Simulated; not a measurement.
**Geometry relaxation, with input and output: Sb**

System: Sb (Fm-3m, 1 atom in the cell).
Method: DFT with r2SCAN, PAW plane waves, no spin polarisation.

The structure derives from an entry of the Crystallography Open Database. Figures and captions count atoms from 1; the log counts them from 0 in places.

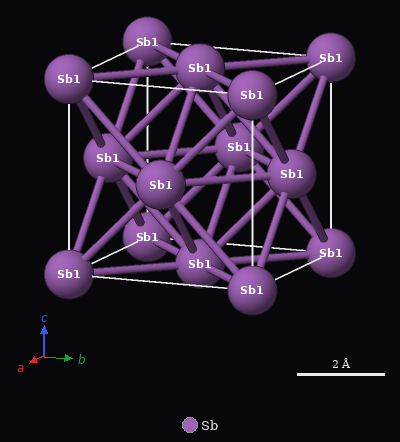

**Figure 1.** The structure as given in the input (ball-and-stick view of the cell 4 times as large as that of the calculation, set on its symmetry axes, seen slightly off an axis; atoms are numbered from 1 in the order of the input). Near neighbours in the crystal (not all of them lie inside the picture): Sb has 12 Sb at 3.26 Å.

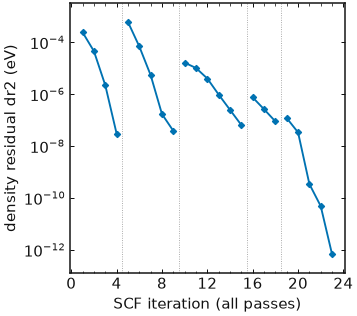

**Figure 2.** Convergence of the self-consistent field: density residual dr2 against the SCF iteration. The dotted lines part the SCF passes of the relaxation: geometry steps, rejected trials and re-solves on a re-selected basis. The 5 passes take 3 to 6 iterations each, 23 in all.

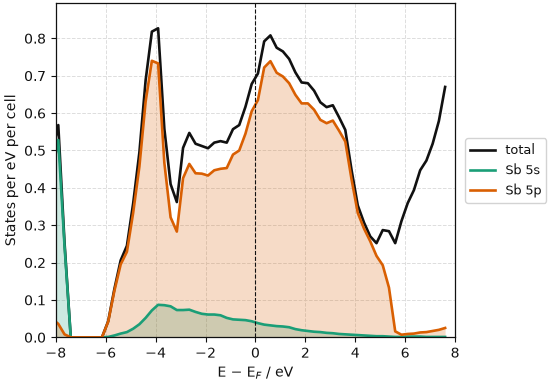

**Figure 3.** Density of states (projected on Löwdin-orthogonalised atomic shells), with energies from the Fermi level. There are states at the Fermi level: a metal at this level of theory.

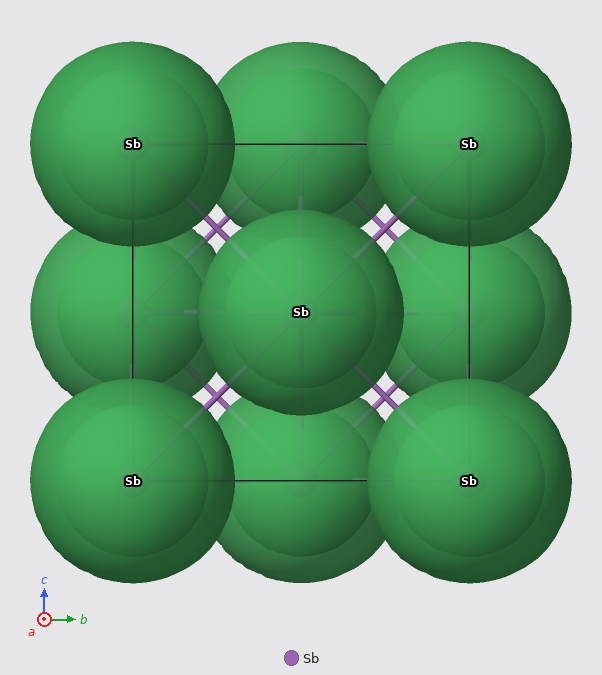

**Figure 4.** Isosurface of the electron localisation function at 0.4 (green), seen along the a axis. Only the valence region is drawn (cores and ρ < 0.01 e/Å³ removed). Sticks mark near contacts. The outline is the cell set on symmetry axes. Profiles from the grid: Sb–Sb (3.37 Å): the ELF is about 0.35 at the midpoint. The plotted fields are those of the smooth pseudo-waves, so they aren't physical inside the PAW spheres.

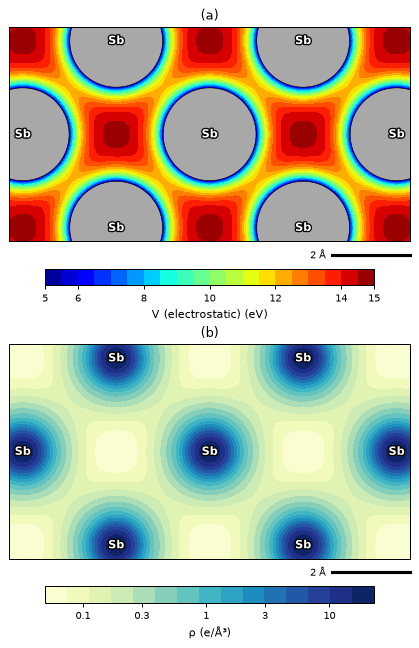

**Figure 5.** (a) electrostatic potential energy of an electron; (b) valence pseudo-density on the (100) plane of the conventional cell. Grey discs, where drawn, cover atomic cores. The section cuts through Sb sites. Sb–Sb (3.37 Å): ρ at the midpoint is about 0.16 e/Å³. Away from the nuclei the density in this plane falls to 0.05 e/Å³ at its lowest. Outside the cores the potential energy rises away from the atoms and is highest about 2.4 Å from the nearest atoms; outside the discs it spans about 10 eV, and its zero is arbitrary.

These pictures come from the run below.

## Input file
```yaml
crystal:
  lattice:
    - [0.0, 2.30796881, 2.30796881]
    - [2.30796881, 0.0, 2.30796881]
    - [2.30796881, 2.30796881, 0.0]
  atoms:
    - { symbol: Sb, position: [0.0, 0.0, 0.0] }
  symmetry: { tolerance: 0.0003 }
kpoints:
  mp_grid: { grid: [13, 13, 13], shift: [0, 0, 0] }
magnetization:
  spin_polarized: false
scf:
  occupations: { method: fermi_dirac, width: 0.0469 }
  lower_state_search: "off"
hamiltonian:
  pseudopotentials: { kind: paw }
  xc: r2scan
basis:
  ecutwfc: 500
  fft_grid_basis: typed
relax:
  max_steps: 40
  cell: { p_target: 0.0 }
  f_tol: 0.03
output:
  forces: true
  stress: true
  eigenvalues: true
  bader: true
  populations: true
  elf: true
  write_potential: true
  volumetric_format: npy
  dos:
    e_range: [-12, 8]
    de: 0.05
    projected: { site_lists: { Sb: [Sb] } }
  write_density: true
checkpoint:
  read: saved_state
```

Launch command:
```bash
dft run input.yaml --threads 2 --pin off --max-ram 3584MiB --backend cpu --events-out ev --progress --plain --runs-dir out
```

## What the program printed
```
Engine: dft, aarch64-unknown-linux-gnu
Pseudopotentials: kind: paw
Pseudopotential: Sb, paw, valence charge 15, recommended cutoff 500 eV (meta_gga), Sb.paw
Functional definition: r2SCAN
  parameter k0 = 0.174
  parameter k1 = 0.065
  parameter a1 = 4.9479
  exchange = r2scan_x(k0 = k0, k1 = k1, a1 = a1)
  correlation = r2scan_c
Crystal: 1 atoms, lattice volume = 24.588 Å³
Basis set: ecut = 500 eV, 609 PW (Γ), exchange–correlation on 96×96×96 points (64 copies of the dense FFT grid, shifted against one another)
Bands: 12, of which v1, the nominal top of the filled ones, is band 8 counted from 1 (7 counted from 0)
Symmetry: 48 space group operations
Space group: Fm-3m (ITA 225), of the structure as read, at distance tolerance 8.7e-4 Å
k-points: 84 of 2197
Non-local potential: Sb, projectors of the file, l = 0: 2, l = 1: 2, l = 2: 2, l = 3: 2
PAW form: soft (Blöchl's): semilocal exchange-correlation on the pseudo side does not see the compensation charge
PAW frozen core: Sb, regenerated for the run's functional (the file was generated under x = pbe(κ = 0.804, μ = 0.2195149727645171), c = pbe(β = 0.06672455060314922))
PAW one-centre angular grid: Sb, 590 points (default); XC on 160 Gauss nodes
Initial density: read from a saved state, or passed on in memory by an earlier SCF of this step, an earlier step, the calling program or the single point that the run made first
Initial wavefunctions: pseudopotential atomic-orbital guess
Functional: x = r2scan, c = r2scan; τ floored in thin density (d = 2e-4 eV/Å³)
iter 1 solved again at ethr=2.00e-6 eV; its pass at ethr=3.10e-3 eV (dr2=3.00e-4 eV) is discarded
SCF iter   1: F=-6498.593176 eV  HF=-6498.593687 eV  |F-HF|=5.12e-4  |Δ(HF+E_count)|=         —  Δρ=9.82e-4  dr2=2.37e-4  dr2_τ=7.55e-4  ethr=2.00e-6  ⟨swp⟩=2.0  Hψ=9034  notcnv=0
preconditioner: auto → none  [metal: Δε(μ)=0.067 eV  Ē_g=13.866 eV  σ=0.047 eV  W_gap=0.34  n_scr=8 (ndim 8)  ℏωp=16.7 eV  f_vac=0.000  D(μ)=0.58/eV (n_scr^D=0)]
SCF iter   2: F=-6498.593247 eV  HF=-6498.593201 eV  |F-HF|=4.59e-5  |Δ(HF+E_count)|=   4.86e-4  Δρ=5.15e-4  dr2=4.43e-5  dr2_τ=8.91e-7  ethr=1.58e-6  ⟨swp⟩=3.0  Hψ=2348  notcnv=0
SCF iter   3: F=-6498.593255 eV  HF=-6498.593252 eV  |F-HF|=3.06e-6  |Δ(HF+E_count)|=   5.06e-5  Δρ=9.98e-5  dr2=2.16e-6  dr2_τ=8.02e-8  ethr=2.96e-7  ⟨swp⟩=2.0  Hψ=1206  notcnv=0
SCF iter   4: F=-6498.593256 eV  HF=-6498.593256 eV  |F-HF|=1.35e-7  |Δ(HF+E_count)|=   3.80e-6  Δρ=1.38e-5  dr2=2.93e-8  dr2_τ=1.34e-9  ethr=6.67e-10  ⟨swp⟩=7.1  Hψ=6574  notcnv=0
SCF 1 converged in 4 iterations: F = -6498.593256 eV  dr2 = 2.93e-8
  greatest PAW one-centre occupation: 0.994 electrons in one spin orbital (limit 2), on the Sb atom at site 0 (counted from 0), in its partial waves of l = 2
relax step   1: F+E_penalty+E_count = -6498.59325591 eV  Δ(F+E_penalty+E_count) = +0.000e0 eV  max|allowed force component| = 0.000e0 eV/Å  Δτ_max = 0.0000 Å  P = +7.414 GPa  Ω = 24.588 Å³  (4 SCF iters, dr2 threshold 1.00e-7 eV, accepted)
Crystal: 1 atoms, lattice volume = 28.362 Å³
Basis set: ecut = 500 eV, 725 PW (Γ), exchange–correlation on 96×96×96 points (64 copies of the dense FFT grid, shifted against one another)
Initial density: handed on by an earlier stage of this run
Initial wavefunctions: those handed on with the density
iter 1 solved again at ethr=3.94e-6 eV; its pass at ethr=3.10e-3 eV (dr2=5.91e-4 eV) is discarded
SCF iter   1: F=-6498.635528 eV  HF=-6498.363717 eV  |F-HF|=2.72e-1  |Δ(HF+E_count)|=         —  Δρ=1.82e-3  dr2=5.93e-4  dr2_τ=6.34e-2  ethr=3.94e-6  ⟨swp⟩=2.5  Hψ=10753  notcnv=0
preconditioner: auto → none  [metal: Δε(μ)=0.070 eV  Ē_g=12.647 eV  σ=0.047 eV  W_gap=0.34  n_scr=8 (ndim 8)  ℏωp=15.6 eV  f_vac=0.000  D(μ)=0.72/eV (n_scr^D=0)]
SCF iter   2: F=-6498.638313 eV  HF=-6498.638191 eV  |F-HF|=1.22e-4  |Δ(HF+E_count)|=   2.74e-1  Δρ=6.85e-4  dr2=6.77e-5  dr2_τ=3.04e-6  ethr=3.94e-6  ⟨swp⟩=3.0  Hψ=2822  notcnv=0
SCF iter   3: F=-6498.638329 eV  HF=-6498.638318 eV  |F-HF|=1.14e-5  |Δ(HF+E_count)|=   1.27e-4  Δρ=1.76e-4  dr2=5.31e-6  dr2_τ=1.12e-6  ethr=4.51e-7  ⟨swp⟩=2.0  Hψ=1213  notcnv=0
SCF iter   4: F=-6498.638330 eV  HF=-6498.638330 eV  |F-HF|=4.74e-7  |Δ(HF+E_count)|=   1.23e-5  Δρ=2.96e-5  dr2=1.67e-7  dr2_τ=2.27e-8  ethr=3.54e-8  ⟨swp⟩=2.0  Hψ=1206  notcnv=0
SCF iter   5: F=-6498.638330 eV  HF=-6498.638330 eV  |F-HF|=9.69e-8  |Δ(HF+E_count)|=   4.43e-7  Δρ=1.21e-5  dr2=3.76e-8  dr2_τ=2.87e-9  ethr=6.67e-10  ⟨swp⟩=9.9  Hψ=6750  notcnv=0
SCF 2 converged in 5 iterations: F = -6498.638330 eV  dr2 = 3.76e-8
relax step   2: F+E_penalty+E_count = -6498.63833049 eV  Δ(F+E_penalty+E_count) = -4.507e-2 eV  max|allowed force component| = 0.000e0 eV/Å  Δτ_max = 0.0000 Å  P = -2.324 GPa  Ω = 28.362 Å³  energy of the carried Pulay correction = -2.788e-4 eV  (5 SCF iters, dr2 threshold 1.00e-7 eV, accepted)
Crystal: 1 atoms, lattice volume = 27.360 Å³
iter 1 solved again at ethr=1.27e-7 eV; its pass at ethr=3.10e-3 eV (dr2=1.90e-5 eV) is discarded
SCF iter   1: F=-6498.646704 eV  HF=-6498.636341 eV  |F-HF|=1.04e-2  |Δ(HF+E_count)|=         —  Δρ=2.98e-4  dr2=1.60e-5  dr2_τ=3.63e-3  ethr=1.27e-7  ⟨swp⟩=2.1  Hψ=10032  notcnv=0
preconditioner: auto → none  [metal: Δε(μ)=0.051 eV  Ē_g=13.178 eV  σ=0.047 eV  W_gap=0.26  n_scr=8 (ndim 8)  ℏωp=15.9 eV  f_vac=0.000  D(μ)=0.80/eV (n_scr^D=8)]
SCF iter   2: F=-6498.647021 eV  HF=-6498.647001 eV  |F-HF|=2.05e-5  |Δ(HF+E_count)|=   1.07e-2  Δρ=2.16e-4  dr2=9.99e-6  dr2_τ=4.22e-7  ethr=1.07e-7  ⟨swp⟩=3.0  Hψ=2217  notcnv=0
SCF iter   3: F=-6498.647026 eV  HF=-6498.647019 eV  |F-HF|=6.93e-6  |Δ(HF+E_count)|=   1.79e-5  Δρ=1.47e-4  dr2=3.92e-6  dr2_τ=7.68e-8  ethr=6.66e-8  ⟨swp⟩=2.5  Hψ=1416  notcnv=0
SCF iter   4: F=-6498.647027 eV  HF=-6498.647026 eV  |F-HF|=9.15e-7  |Δ(HF+E_count)|=   7.36e-6  Δρ=7.32e-5  dr2=9.42e-7  dr2_τ=2.12e-8  ethr=2.61e-8  ⟨swp⟩=3.0  Hψ=1658  notcnv=0
SCF iter   5: F=-6498.647027 eV  HF=-6498.647026 eV  |F-HF|=9.39e-7  |Δ(HF+E_count)|=   1.59e-7  Δρ=3.91e-5  dr2=2.43e-7  dr2_τ=9.42e-9  ethr=6.28e-9  ⟨swp⟩=2.1  Hψ=1272  notcnv=0
SCF iter   6: F=-6498.647027 eV  HF=-6498.647027 eV  |F-HF|=2.25e-7  |Δ(HF+E_count)|=   9.52e-7  Δρ=2.02e-5  dr2=6.30e-8  dr2_τ=1.85e-9  ethr=6.67e-10  ⟨swp⟩=10.0  Hψ=7132  notcnv=0
SCF 3 converged in 6 iterations: F = -6498.647027 eV  dr2 = 6.30e-8
relax step   3: F+E_penalty+E_count = -6498.64702719 eV  Δ(F+E_penalty+E_count) = -8.697e-3 eV  max|allowed force component| = 0.000e0 eV/Å  Δτ_max = 0.0000 Å  P = -0.381 GPa  Ω = 27.360 Å³  energy of the carried Pulay correction = -2.087e-4 eV  (6 SCF iters, dr2 threshold 1.00e-7 eV, accepted)
Crystal: 1 atoms, lattice volume = 27.172 Å³
Basis set: ecut = 500 eV, 701 PW (Γ), exchange–correlation on 96×96×96 points (64 copies of the dense FFT grid, shifted against one another)
iter 1 solved again at ethr=1.97e-8 eV; its pass at ethr=3.10e-3 eV (dr2=2.96e-6 eV) is discarded
SCF iter   1: F=-6498.647240 eV  HF=-6498.646813 eV  |F-HF|=4.27e-4  |Δ(HF+E_count)|=         —  Δρ=7.07e-5  dr2=7.33e-7  dr2_τ=1.36e-4  ethr=1.97e-8  ⟨swp⟩=3.0  Hψ=9221  notcnv=0
preconditioner: auto → none  [metal: Δε(μ)=0.035 eV  Ē_g=13.188 eV  σ=0.047 eV  W_gap=0.18  n_scr=8 (ndim 8)  ℏωp=15.9 eV  f_vac=0.000  D(μ)=0.83/eV (n_scr^D=8)]
SCF iter   2: F=-6498.647250 eV  HF=-6498.647250 eV  |F-HF|=4.48e-7  |Δ(HF+E_count)|=   4.37e-4  Δρ=3.37e-5  dr2=2.57e-7  dr2_τ=1.55e-8  ethr=4.88e-9  ⟨swp⟩=2.9  Hψ=1828  notcnv=0
SCF iter   3: F=-6498.647250 eV  HF=-6498.647250 eV  |F-HF|=1.21e-7  |Δ(HF+E_count)|=   4.21e-7  Δρ=2.17e-5  dr2=8.72e-8  dr2_τ=1.37e-9  ethr=6.67e-10  ⟨swp⟩=10.1  Hψ=7183  notcnv=0
SCF 4 converged in 3 iterations: F = -6498.647250 eV  dr2 = 8.72e-8
relax step   4: F+E_penalty+E_count = -6498.64725043 eV  Δ(F+E_penalty+E_count) = -2.232e-4 eV  max|allowed force component| = 0.000e0 eV/Å  Δτ_max = 0.0000 Å  P = +0.025 GPa  Ω = 27.172 Å³  energy of the carried Pulay correction = -1.952e-4 eV  (3 SCF iters, dr2 threshold 1.00e-7 eV, accepted)
Basis set: ecut = 500 eV, 701 PW (Γ), exchange–correlation on 100×100×100 points (64 copies of the dense FFT grid, shifted against one another)
Initial wavefunctions: pseudopotential atomic-orbital guess (no wavefunctions were taken with the density)
iter 1 solved again at ethr=6.50e-8 eV; its pass at ethr=3.10e-3 eV (dr2=9.76e-6 eV) is discarded
SCF iter   1: F=-6498.647514 eV  HF=-6498.647512 eV  |F-HF|=1.44e-6  |Δ(HF+E_count)|=         —  Δρ=4.47e-5  dr2=1.17e-7  dr2_τ=1.28e-6  ethr=6.50e-8  ⟨swp⟩=3.6  Hψ=9696  notcnv=0
preconditioner: auto → none  [metal: Δε(μ)=0.034 eV  Ē_g=13.178 eV  σ=0.047 eV  W_gap=0.18  n_scr=8 (ndim 8)  ℏωp=15.9 eV  f_vac=0.000  D(μ)=0.83/eV (n_scr^D=8)]
SCF iter   2: F=-6498.647513 eV  HF=-6498.647513 eV  |F-HF|=3.06e-7  |Δ(HF+E_count)|=   4.79e-7  Δρ=2.30e-5  dr2=3.29e-8  dr2_τ=8.60e-9  ethr=7.81e-10  ⟨swp⟩=2.6  Hψ=1600  notcnv=0
SCF iter   3: F=-6498.647513 eV  HF=-6498.647513 eV  |F-HF|=2.28e-9  |Δ(HF+E_count)|=   3.27e-7  Δρ=1.11e-6  dr2=3.34e-10  dr2_τ=6.65e-11  ethr=2.19e-10  ⟨swp⟩=3.0  Hψ=1637  notcnv=0
SCF iter   4: F=-6498.647513 eV  HF=-6498.647513 eV  |F-HF|=3.13e-10  |Δ(HF+E_count)|=   2.44e-9  Δρ=6.39e-7  dr2=4.72e-11  dr2_τ=4.70e-12  ethr=2.22e-12  ⟨swp⟩=2.0  Hψ=1635  notcnv=0
SCF iter   5: F=-6498.647513 eV  HF=-6498.647513 eV  |F-HF|=9.09e-12  |Δ(HF+E_count)|=  3.57e-10  Δρ=6.37e-8  dr2=6.55e-13  dr2_τ=4.13e-13  ethr=1.00e-12  ⟨swp⟩=7.0  Hψ=4654  notcnv=0
SCF 5 converged in 5 iterations: F = -6498.647513 eV  dr2 = 6.55e-13
relax step   5: F+E_penalty+E_count = -6498.64751300 eV  Δ(F+E_penalty+E_count) = -2.626e-4 eV  max|allowed force component| = 0.000e0 eV/Å  Δτ_max = 0.0000 Å  P = +0.032 GPa  Ω = 27.172 Å³  stress off target by 3.21e-2 GPa  SCF on the basis re-selected at this cell (its energy is not comparable with the rows above)  (5 SCF iters)
basis re-selected at this cell: Δ(F+E_penalty+E_count) = -2.626e-4 eV, ΔP = +0.007 GPa vs the last step (what re-selecting the basis moved, of the pressure what is left beyond the Pulay correction that the steps carried, after the strain that the cell walked since its last selection, with what the two solves' SCF thresholds leave and, on support functions, any second-order correction that the steps lacked; it is no measure of the basis error at this ecutwfc). The dense FFT grid was sized anew with the basis: this SCF ran on 25×25×25 points, the steps before it on 24×24×24, so part of this shift can come from that change (see relax.cell in the input reference). This SCF's stress stands 3.21e-2 GPa from its target on what of the cell is left free (relax.cell.stress_tol is 5.00e-2 GPa) and its largest allowed force component is 0.00e0 eV/Å (relax.f_tol is 3.00e-2 eV/Å): within both
SCF converged after 5 iterations
Free energy (F): -6498.647513 eV
Harris-Foulkes:  -6498.647513 eV  (|F-HF|=9.09e-12)
Internal energy: -6498.641686 eV  (E = F + TS)
E sigma→0 (E₀):  -6498.644600 eV
Entropy (-TS):   -0.005827 eV (-5.827 meV/atom)
Fermi energy:    11.437711 eV
--- Per-component energies (eV) ---
  E_band       = -157.010811
  E_kinetic    = 205.560639
  E_local      = -1440.819109  (includes V_loc(G=0)·N_el)
  E_nonlocal   = 362.126391
  E_hartree    = 658.216431
  E_xc         = -127.076936
  E_vxc        = -102.682939  (∫ρ·V_xc dr)
  E_paw        = -4600.810512  (= ΣΔE_a)
  E_vpaw       = -504.707768  (= ΣTr[D̂ρ^β])
  E_aug_tail   = -0.000001  (compensation charges beyond the density's cutoff)
  E_vtau       = 7.079081  (kinetic-family band-sum trace: ∫τ·v_τ [+ j·A + Jᵃ·Aᵃ] dr)
  E_ewald      = -1556.344627
  E_core_change = 0.506037  (= ΣΔE_core)
  E_smearing   = -0.005827  (= −TS)
  E_closure    = -0.000000  (closes the sum)
  Σ components = -6498.647513   (vs F -6498.647513, Δ=0.00e0)
--- Forces (eV/Å), atoms counted from 1 ---
  atom   1  Sb    -0.00000000    -0.00000000    -0.00000000
  max |Σ_I F_I| component: 7.40e-32 eV/Å
--- Stress (GPa, compression-positive) ---
        0.032145       0.000000       0.000000
        0.000000       0.032145       0.000000
        0.000000       0.000000       0.032145
  P = ⅓ Tr σ = 0.0321 GPa (0.321 kbar)
--- Band table (eV; the first three rows and the last of 84) ---
  k-point 0: bands = ["-18.7068", "-18.7068", "-18.7068", "-18.6674", "-18.6674", "-2.0277", "17.0429", "17.0429", "17.0429", "22.3829", "22.3881", "22.3881"]
  k-point 1: bands = ["-18.7062", "-18.7041", "-18.7041", "-18.6673", "-18.6673", "-1.9043", "15.9191", "16.8791", "16.8791", "21.2803", "22.6766", "22.6766"]
  k-point 2: bands = ["-18.7045", "-18.6985", "-18.6985", "-18.6652", "-18.6652", "-1.5356", "13.6592", "16.4924", "16.4924", "20.7556", "23.2397", "23.2397"]
  k-point 83: bands = ["-18.6943", "-18.6888", "-18.6715", "-18.6476", "-18.6125", "3.8071", "7.8392", "8.4463", "10.2411", "21.2364", "22.4110", "23.5394"]
--- Relaxed structure (4 steps of the walk, 4 accepted, 1 SCFs on fresh bases) ---
  F+E_penalty+E_count = -6498.64751300 eV   max|allowed force component| = 0.000e0 eV/Å   (the final SCF, on the basis selected at the relaxed cell)
  cell:  # Å, volume = 27.1716 Å³
    - [2.98079263924392e-33, 2.386134012463781, 2.386134012463781]
    - [2.386134012463781, 3.885221175082888e-34, 2.386134012463781]
    - [2.386134012463781, 2.386134012463781, -4.4584505287836404e-35]
  atoms:
    - { symbol: Sb, position: [0.0, 0.0, 0.0] }
--- Löwdin populations: 1 site ---
  site symbol       q [e]
     0     Sb     14.9344
  spilling = 0.004373 (of n_electrons = 15.000000)
--- Bader charges: 1 site ---
  site symbol  charge [e]  shift [e]
     0     Sb      0.0000     0.0000
  estimated error of the sums over rays = 4.1e-7 e
```

## Trajectory as extended XYZ (Å, eV, eV/Å), 5 frames, from step=1 to step=5
```
1
Lattice="0.0000 2.3080 2.3080 2.3080 0.0000 2.3080 2.3080 2.3080 0.0000" Properties=species:S:1:pos:R:3:forces:R:3 step=1 energy=-6498.59326 pressure_GPa=7.41
Sb    0.0000    0.0000    0.0000    0.0000   0.0000   0.0000
1
Lattice="0.0000 2.4205 2.4205 2.4205 0.0000 2.4205 2.4205 2.4205 0.0000" Properties=species:S:1:pos:R:3:forces:R:3 step=2 energy=-6498.63833 pressure_GPa=-2.32
Sb    0.0000    0.0000    0.0000    0.0000   0.0000   0.0000
1
Lattice="0.0000 2.3916 2.3916 2.3916 0.0000 2.3916 2.3916 2.3916 0.0000" Properties=species:S:1:pos:R:3:forces:R:3 step=3 energy=-6498.64703 pressure_GPa=-0.38
Sb    0.0000    0.0000    0.0000    0.0000   0.0000   0.0000
1
Lattice="0.0000 2.3861 2.3861 2.3861 0.0000 2.3861 2.3861 2.3861 0.0000" Properties=species:S:1:pos:R:3:forces:R:3 step=4 energy=-6498.64725 pressure_GPa=0.03
Sb    0.0000    0.0000    0.0000    0.0000   0.0000   0.0000
1
Lattice="0.0000 2.3861 2.3861 2.3861 0.0000 2.3861 2.3861 2.3861 0.0000" Properties=species:S:1:pos:R:3:forces:R:3 step=5 energy=-6498.64751 pressure_GPa=0.03
Sb    0.0000    0.0000    0.0000    0.0000   0.0000   0.0000
```

## Key numbers

| quantity | value |
| --- | --- |
| outcome | converged |
| space group (tolerance 0.01 Å) | Fm-3m (225) |
| electrons treated | 15 |
| free energy | −6498.6475 eV |
| Fermi energy | 11.438 eV |
| pressure | 0.03 GPa |
| final volume | 27.17 Å³ |
| electronic character | metal |
| largest force (length of the vector) at the end | under 0.001 eV/Å |
| final cell | a = 3.375 Å, b = 3.375 Å, c = 3.375 Å, α = 60.00°, β = 60.00°, γ = 60.00° |
| hardware | 2 threads of Arm Neoverse V1, 24 GiB of memory available, shared host |
| wall time | 16 s (CPU time 25 s) |
| peak memory | 0.4 GiB |
